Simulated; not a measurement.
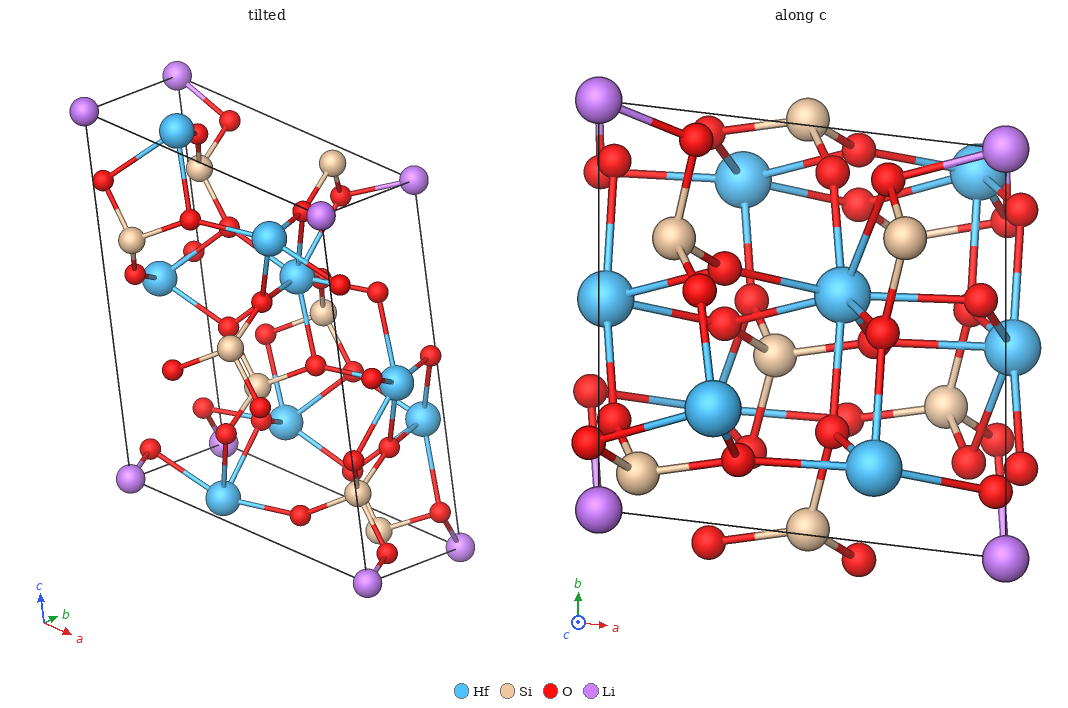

Structure drawing (ball-and-stick), viewed slightly off an axis and along the c axis. One simulation cell is outlined, and atoms on its boundary appear in each equivalent place. Cell: a = 6.645 Å, b = 6.645 Å, c = 10.173 Å, α = 109.06°, β = 109.06°, γ = 90.00°.

- Its composition is LiHf₆Si₆O₂₄.
- Content of the cell: 1 Li, 6 Hf, 6 Si, 24 O (Z = 1).
- Hf bonds to eight O at about 2.1 to 2.4 Å. About every Si there are four O in a distorted tetrahedral arrangement at about 1.6 Å. Li bonds to four O at about 1.8 to 1.9 Å. Not all metal-metal contacts are counted.
- The bonds build a three-dimensional framework.

It goes back to a structure listed in the Materials Project, repeated into a supercell with a point defect put in. The atoms were relaxed in a fixed cell with the program, DFT PBE, scalar-relativistic, plane waves, PAW.

The PBE relaxation behind this (37 atoms in its input) needed 63 s (wall time) on 8 threads of Arm Neoverse V1, with a peak memory of 2.8 GiB. The host was shared, so the time is rough. The program was a development build.
